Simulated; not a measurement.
The coordinates of a crystal:

```
CELL_PARAMETERS angstrom
12.27742 0.00000 0.00000
0.00000 3.04731 0.00000
-1.37710 0.00000 5.64500
ATOMIC_POSITIONS crystal
Ga 0.34127 0.00000 0.68542
Ga 0.15873 0.50000 0.31458
Ga 0.40948 0.50000 0.20460
Ga 0.09052 0.00000 0.79540
O 0.00377 0.50000 0.74407
O 0.49623 0.00000 0.25593
O 0.32678 0.50000 0.43723
O 0.17322 0.00000 0.56277
O 0.16528 0.00000 0.10959
O 0.33472 0.50000 0.89041
Ga 0.84127 0.50000 0.68542
Ga 0.65873 0.00000 0.31458
Ga 0.90948 0.00000 0.20460
Ga 0.59052 0.50000 0.79540
O 0.50377 0.00000 0.74407
O 0.99623 0.50000 0.25593
O 0.82678 0.00000 0.43723
O 0.67322 0.50000 0.56277
O 0.66528 0.50000 0.10959
O 0.83472 0.00000 0.89041
```

> Work out the structure from the coordinates.

The stoichiometry is Ga2O3. It belongs to space group C2/m (No. 12) and has a base-centred monoclinic lattice. In the cell are 8 Ga, 12 O, which makes 4 formula units. Ga takes two kinds of site: 4i with six O in a distorted octahedral arrangement at 1.94 to 2.08 Å; 4i with four O in a distorted tetrahedral arrangement at 1.84 to 1.87 Å. O takes three kinds of site: 4i with three Ga in a distorted trigonal planar arrangement at 1.84 to 1.94 Å; 4i with four Ga in a distorted tetrahedral arrangement at 1.87 to 2.08 Å; 4i with three Ga at 1.84 to 1.95 Å. The bonds build a three-dimensional framework.

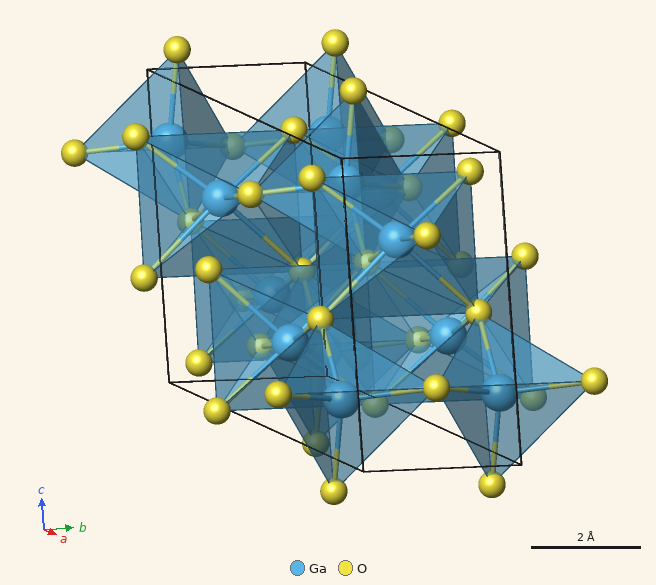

Structure drawing (polyhedral), viewed slightly off an axis. The parallelepiped is the conventional unit cell. Some atoms of the next cells are drawn as well. Colours: gallium blue, oxygen yellow.

The cell started as a structure listed in the Materials Project. A relaxation with DFT PBEsol, scalar-relativistic, plane waves, PAW gave the geometry drawn.

Cost: a run of the PBEsol cell relaxation behind this (10 atoms in its input) took 2.7 min of wall time on 4 threads of Intel Xeon at 2.5 GHz (Skylake/Cascade Lake), with a peak memory of 1 GiB. Command: `dft run input.yaml --threads 4 --pin off --max-ram 10240MiB --backend cpu --events-out ev --progress --plain --runs-dir out`. The host was shared, and the program was a development build.
